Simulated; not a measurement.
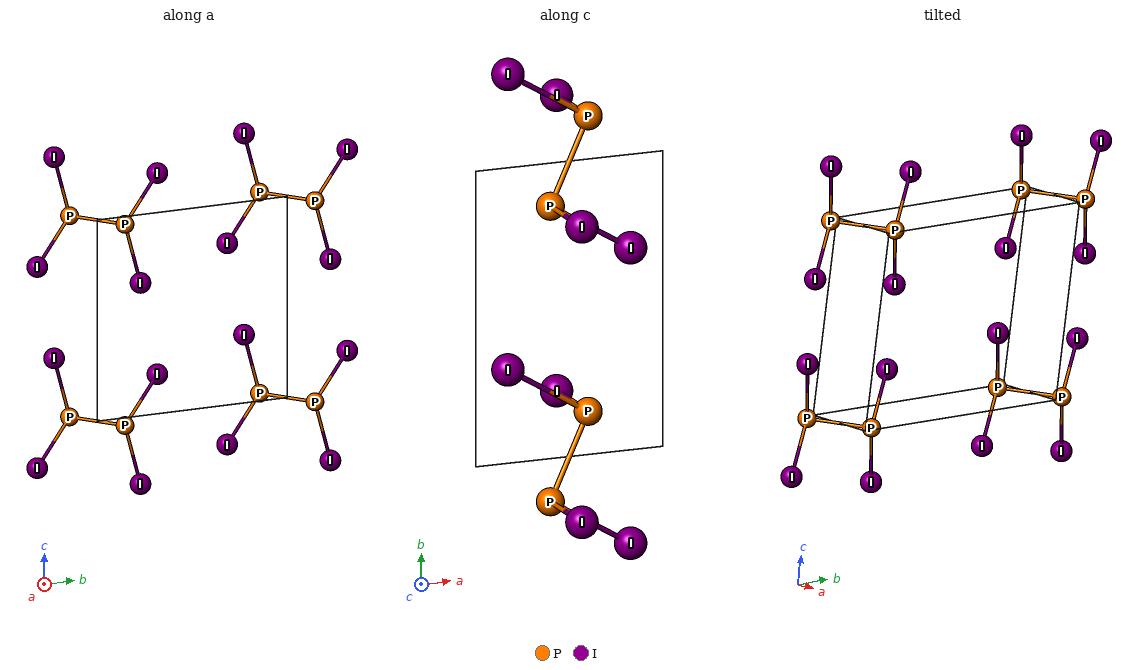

We look at a ball-and-stick model of the crystal along the a axis, along the c axis and slightly off an axis. Atoms at the boundary of the conventional unit cell (the box) are drawn once for each face, edge or corner they touch. Finite groups of bonded atoms are drawn whole.

Cell dimensions are a = 4.454 Å, b = 6.815 Å, c = 7.366 Å, α = 80.92°, β = 74.13°, γ = 81.54°.

Q: What ratio of elements does the structure have?

A: PI₂. The cell holds 2 P, 4 I, counting shared atoms by their share.

Q: What is the Hermann-Mauguin symbol of the space group?

A: P-1 (No. 2), with P on 2i, I on 2i and I on 2i.

Q: What lies around P?

A: Each P has two I and one P in a trigonal pyramidal arrangement (about 2.5 Å to I, 2.2 Å to P).

Q: What is the coordination of I?

A: Each I has one P at about 2.5 Å.

Q: Is the bonded network molecular, chain-like, layered or three-dimensional?

A: The bonds build separate P2I4 groups.

Origin of the cell: a structure listed in the Materials Project. The cell was then strained or its atoms displaced on purpose. It was run through an electronic-structure code as a DFT input.

The HSE06 single point behind this (6 atoms in its input) took 74 s of wall time on 4 threads of Arm Neoverse V2, with a peak memory of 2.7 GiB. The command was `dft run input.yaml --threads 4 --pin off --max-ram 4608MiB --backend cpu --events-out ev --progress --plain --runs-dir out`. The host was shared with other jobs. The program was a development build.
